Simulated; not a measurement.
The cell of Li3SbO4 in space group P2/c. The cell is taken from the geometry relaxed with DFT PBE, scalar-relativistic, plane waves, PAW.

```
CELL_PARAMETERS angstrom
5.19026 0.00000 0.00000
0.00000 6.15896 0.00000
-1.65614 0.00000 4.91020
ATOMIC_POSITIONS crystal
Li 0.50000 0.57184 0.25000
Li 0.50000 0.42816 0.75000
Li 0.00000 0.38966 0.25000
Li 0.00000 0.61034 0.75000
Li 0.50000 0.85346 0.75000
Li 0.50000 0.14654 0.25000
Sb 0.00000 0.85569 0.25000
Sb 0.00000 0.14431 0.75000
O 0.77597 0.89753 0.50552
O 0.75415 0.36136 0.52406
O 0.75415 0.63864 0.02406
O 0.24585 0.63864 0.47594
O 0.22403 0.10247 0.49448
O 0.77597 0.10247 0.00552
O 0.24585 0.36136 0.97594
O 0.22403 0.89753 0.99448
```

Bond valence s = exp((R0 − d)/b), R0 fitted to published crystal structures with b = 0.37 Å; R0 in Å: Li+–O 1.449; Sb5+–O 1.916.

Q: Calculate the bond-valence sums (anions within 5 Å).

A:
```csv
site,"x, y, z",formal valence,bond-valence sum,difference
Li1,"0.500, 0.572, 0.250",+1,0.88,-0.12
Li2,"0.000, 0.390, 0.250",+1,0.85,-0.15
Li3,"0.500, 0.853, 0.750",+1,0.89,-0.11
Sb1,"0.000, 0.856, 0.250",+5,4.57,-0.43
O1,"0.776, 0.898, 0.506",−2,1.80,-0.20
O2,"0.754, 0.361, 0.524",−2,1.80,-0.20
```

The global instability index (root mean square of the differences over all atoms) is 0.22 v.u.: above 0.2, which by the usual rule of thumb marks a strained structure, or a parameter that doesn't suit the bond. Cells relaxed with PBE tend to have slightly long bonds, which would lower such sums; a cell held at other lengths needn't follow.

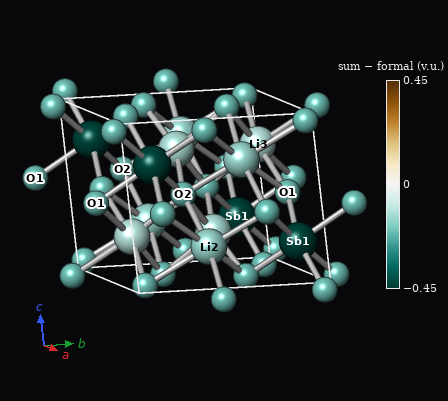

Atoms coloured by sum less the size of the formal valence, view slightly off an axis.

Time and hardware: the PBE cell relaxation behind this (16 atoms in its input) took 5.2 min of wall time on one thread of Arm Neoverse V2, with a peak memory of 0.7 GiB. The command was `dft run input.yaml --threads 1 --pin off --max-ram 2560MiB --backend cpu --events-out ev --progress --plain --runs-dir out`. The host was shared, and the program was a development build.
